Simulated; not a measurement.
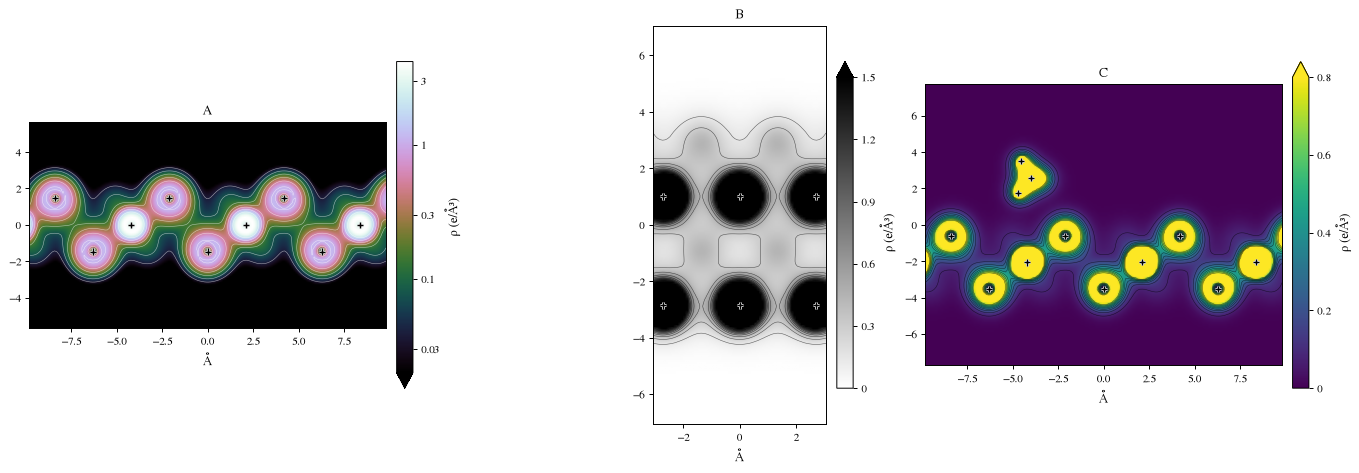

The valence pseudo-density of 3 systems, each on a plane through atoms (crosses mark nuclei in the plane).

The calculation used an electronic-structure code, DFT PBE+D3(BJ), scalar-relativistic, plane waves, PAW.

System 1: Zr9H4CS19 (slab), the (110) plane of the calculation cell, a cut from vacuum to vacuum. 

System 2: ZrS2 (slab), the (110) plane of the calculation cell, a cut from vacuum to vacuum. 

```yaml
crystal:
  lattice:
    - [10.90506, 0.00000, 0.00000]
    - [-5.45253, 9.44406, 0.00000]
    - [0.00000, 0.00000, 18.92141]
  atoms:
    - { symbol: S, position: [0.22222, 0.11111, 0.42280] }
    - { symbol: S, position: [0.22222, 0.44444, 0.42280] }
    - { symbol: S, position: [0.22222, 0.77778, 0.42280] }
    - { symbol: S, position: [0.55556, 0.11111, 0.42280] }
    - { symbol: S, position: [0.55556, 0.44444, 0.42280] }
    - { symbol: S, position: [0.55556, 0.77778, 0.42280] }
    - { symbol: S, position: [0.88889, 0.11111, 0.42280] }
    - { symbol: S, position: [0.88889, 0.44444, 0.42280] }
    - { symbol: S, position: [0.88889, 0.77778, 0.42280] }
    - { symbol: Zr, position: [0.00000, 0.00000, 0.50017] }
    - { symbol: Zr, position: [0.00000, 0.33333, 0.50017] }
    - { symbol: Zr, position: [0.00000, 0.66667, 0.50017] }
    - { symbol: Zr, position: [0.33333, 0.00000, 0.50017] }
    - { symbol: Zr, position: [0.33333, 0.33333, 0.50017] }
    - { symbol: Zr, position: [0.33333, 0.66667, 0.50017] }
    - { symbol: Zr, position: [0.66667, 0.00000, 0.50017] }
    - { symbol: Zr, position: [0.66667, 0.33333, 0.50017] }
    - { symbol: Zr, position: [0.66667, 0.66667, 0.50017] }
    - { symbol: S, position: [0.11111, 0.22222, 0.57755] }
    - { symbol: S, position: [0.11111, 0.55556, 0.57755] }
    - { symbol: S, position: [0.11111, 0.88889, 0.57755] }
    - { symbol: S, position: [0.44444, 0.22222, 0.57755] }
    - { symbol: S, position: [0.44444, 0.55556, 0.57755] }
    - { symbol: S, position: [0.44444, 0.88889, 0.57755] }
    - { symbol: S, position: [0.77778, 0.22222, 0.57755] }
    - { symbol: S, position: [0.77778, 0.55556, 0.57755] }
    - { symbol: S, position: [0.77778, 0.88889, 0.57755] }
```

System 3: Ir (slab), the (100) plane of the calculation cell, a cut from vacuum to vacuum. Relaxed with some atoms held in place (force components of up to 0.7 eV/Å remain on those); computed without spin polarisation.

```
Ir
1.0
     5.43132    0.00000    0.00000
     0.00000    5.43132    0.00000
     0.00000    0.00000   21.76078
Ir
16
Direct
  0.25000 0.25000 0.36763
  0.25000 0.75000 0.36763
  0.75000 0.25000 0.36763
  0.75000 0.75000 0.36763
  0.50000 0.50000 0.45588
  0.50000 0.00000 0.45588
  0.00000 0.50000 0.45588
  0.00000 0.00000 0.45588
  0.75000 0.75000 0.54505
  0.75000 0.25000 0.54505
  0.25000 0.75000 0.54505
  0.25000 0.25000 0.54505
  0.00000 0.00000 0.62996
  0.00000 0.50000 0.62996
  0.50000 0.00000 0.62996
  0.50000 0.50000 0.62996
```

Which map belongs to which system?

Panel A is system 2, ZrS2: the plane holds S and Zr. Zr–S (2.56 Å): ρ is about 0.44 e/Å³ halfway. Panel B is system 3, Ir: the plane holds Ir. Ir–Ir (2.72 Å): the density is about 0.44 e/Å³ at the midpoint. Panel C is system 1, Zr9H4CS19: the plane holds S, Zr, C and H. C–H (1.10 Å): ρ at the midpoint is about 2 e/Å³.

Wall-clock times: PBE+D3(BJ) single point (33 atoms), 17 s; PBE+D3(BJ) relaxation (2 runs, 16 to 27 atoms), 51 to 78 s each. They ran on 4 threads of various Arm Neoverse and Intel Xeon processors. Launch command: `dft run input.yaml --threads 4 --pin off --max-ram 10240MiB --backend cpu --events-out ev --progress --plain --runs-dir out`. Each time covers all that its run computed. The hosts were shared, so the times are rough. The program was a development build.
